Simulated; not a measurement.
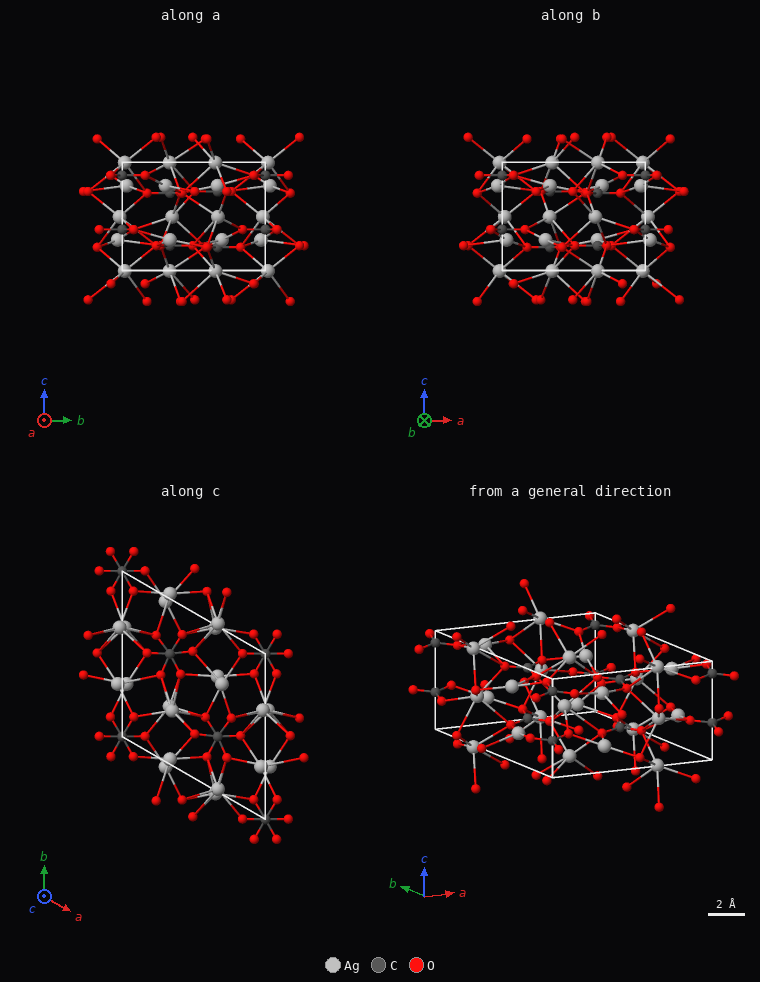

View along the a axis, along the b axis, along the c axis and from a general direction, drawn as a ball-and-stick model. The conventional unit cell is drawn as a box. Some neighbours outside the box are added.

The composition is Ag2CO3.

**To which atoms is each C bonded?**

Three O in a trigonal planar arrangement at about 1.3 Å.

**What extended units do the bonds make?**

The bonds build a three-dimensional framework.

It goes back to a structure listed in the Materials Project. Earlier steps of the study may have refined or changed the cell and positions. A calculation with the program used it as input.

At this level of theory the cell isn't at rest (compressed, at 5 GPa), so its distances can differ from those at equilibrium, the more so the softer the solid.

Cost: the run behind this (36 atoms in its input) needed 4.2 min (wall time) on one thread (processor not recorded). The program was a development build.
